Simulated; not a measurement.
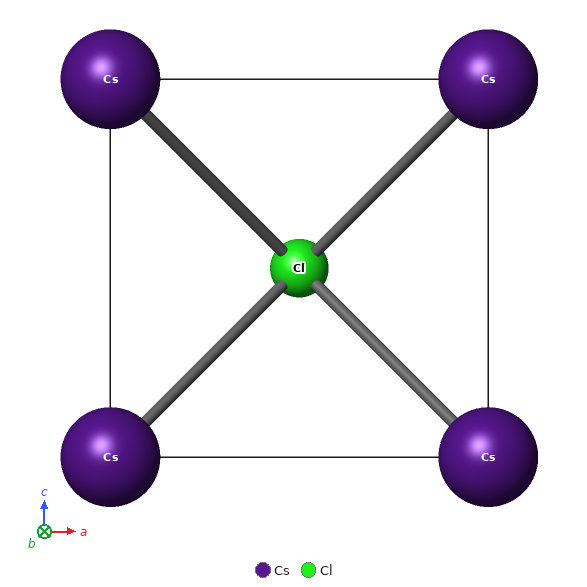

Shown here is a ball-and-stick view of the crystal, taken along the b axis. The wireframe shows the conventional unit cell.

The cell is given by a = 4.170 Å, b = 4.170 Å, c = 4.170 Å, α = 90.00°, β = 90.00°, γ = 90.00°.

The composition is CsCl.

What are the neighbours of Cl?

Answer. Eight Cs in a cubic arrangement at about 3.6 Å.

What kind of network do the bonds form?

Answer. The bonds build a three-dimensional framework.

Provenance: a structure as deposited in the Crystallography Open Database. The cell was then strained or its atoms displaced on purpose. The program was used for an electronic-structure calculation on it.

Timing: the PBE single point behind this (2 atoms in its input) took 3.1 s of wall time on one thread (processor not recorded). The program was a development build.
